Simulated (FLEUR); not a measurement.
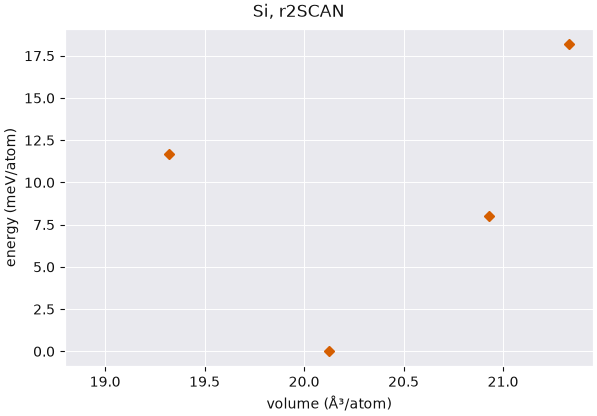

The figure shows the energy against volume for Si, space group P6_3/mmc (No. 194).

Starting cell:
```
CELL_PARAMETERS angstrom
3.83132 0.00000 0.00000
-1.91566 3.31802 0.00000
0.00000 0.00000 6.33262
ATOMIC_POSITIONS crystal
Si 0.66667 0.33333 0.93699
Si 0.33333 0.66667 0.43699
Si 0.66667 0.33333 0.56301
Si 0.33333 0.66667 0.06301
```

Calculation (FLEUR MaX-R8.1 (later development tree)): all-electron LAPW DFT, no spin polarisation; energies at scaled volumes of the given cell, shape and fractions fixed, counted from the fit's minimum, third-order Birch-Murnaghan fit. Level: r2SCAN.

k mesh 8×8×4; occupations Fermi–Dirac; smearing width 0.05 eV; potentials all electron; program settings basis FLAPW, kmax 4.9 1/bohr.

The point at volume 18.92 Å³/atom is left out of the plot. What does the calculation give there?

```json
{"volume (Å³/atom)": "18.92", "energy (meV/atom)": "26.28"}
```

Note: the atomic fractions, and in a volume scan the shape, are frozen while scaling, which makes layered, chain and framework solids too stiff.
